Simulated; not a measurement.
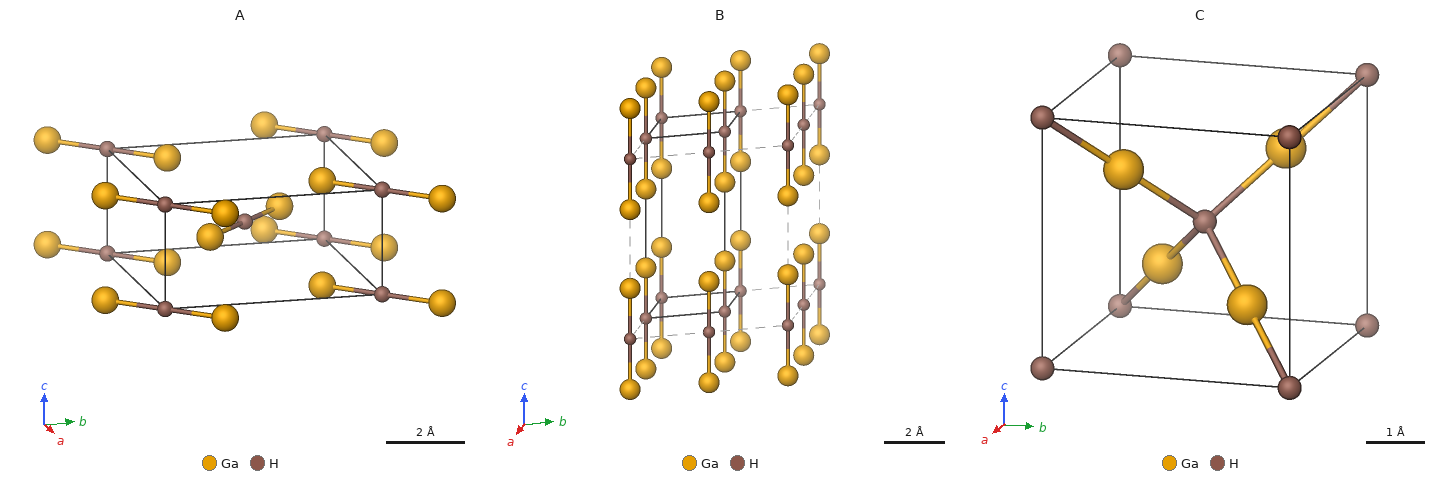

Three structures of Ga2H, each relaxed to rest (conventional cells in solid outline, small ones repeated, each panel with its own scale). Method: DFT PBE, scalar-relativistic, plane waves, PAW, without spin polarisation.

### Name the structure in each panel.

A: 6 atoms a cell on a primitive tetragonal lattice, P4_2/mnm; B: 3 atoms a cell on a primitive hexagonal lattice, P6/mmm; C: cuprite (Cu₂O) type, Pn-3m.

### Which of these is lowest in energy, and how far above it do the others lie?

B, then A (+167 meV/atom) and C (+182 meV/atom), energies at zero smearing.

### Collect the results in a table.

| panel | structure | E − E(lowest) (meV/atom) | volume (Å³/atom) | gap (eV) |
| --- | --- | --- | --- | --- |
| B | P6/mmm | 0 | 14.4 | metal |
| A | P4_2/mnm | 167 | 15.4 | metal |
| C | Pn-3m | 182 | 15.1 | metal |

Some of these may be structure types tried for this composition rather than known phases, and the most stable form need not be among them. Gaps are taken on the k-mesh, the band path or extra points of each run.

Cost: 3 timed runs behind this (PBE cell relaxation; inputs of 3 to 6 atoms) took 47 s to 7.7 min of wall time each, on one thread of Arm Neoverse N1 or Arm Neoverse V1 (where recorded). Some hosts were shared, and the program was a development build.
